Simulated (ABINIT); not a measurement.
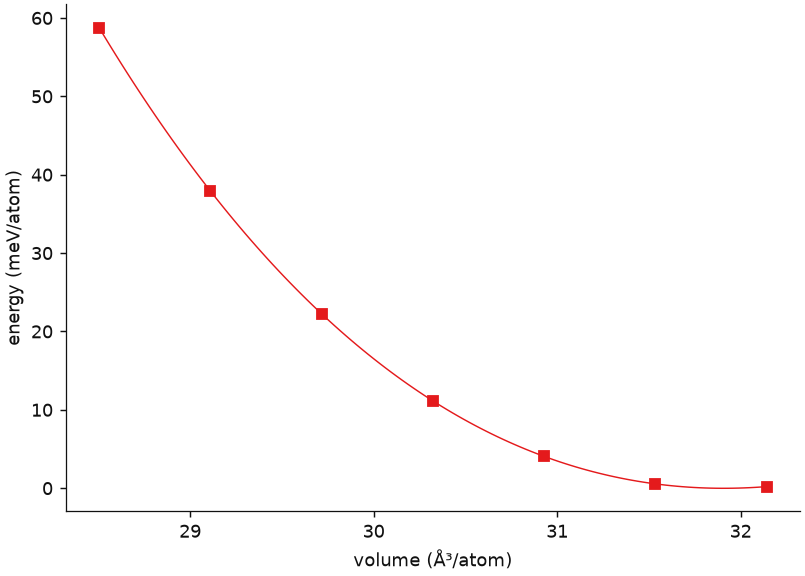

Plotted: energy against volume.

Method: plane-wave DFT, no spin polarisation; energies at scaled volumes of the given cell, shape and fractions fixed, counted from the fit's minimum, third-order Birch-Murnaghan fit (ABINIT 10.8.3). Level: PBE.

Question: For which of these solids was it computed?
A. C, Fd-3m (No. 227)
B. Al, Fm-3m (No. 225)
C. Pb, Fm-3m (No. 225)

Answer: C, Pb: energy from 0.21 meV/atom to 58.75 meV/atom, V0 31.91 Å³/atom, B0 40.7 GPa. The others give: C, energy from 0.19 meV/atom to 34.56 meV/atom, V0 5.691 Å³/atom, B0 437 GPa; Al, energy from 0.17 meV/atom to 15.92 meV/atom, V0 16.5 Å³/atom, B0 78.9 GPa.

For Al, limits of the calculation: pressures at fixed basis lie under the slope of the energies.

For C, limits of the calculation: pressures at fixed basis lie under the slope of the energies.

For Pb, limits of the calculation: pressures at fixed basis lie under the slope of the energies; spin-orbit coupling left out, heavy elements.

Run times: 3 timed runs behind this (PBE equation of state) needed 14 to 31 s of wall time each, on one thread of Arm Neoverse V1. Launch command: `abinit run.abi > log 2>&1`. The hosts were shared with other jobs.
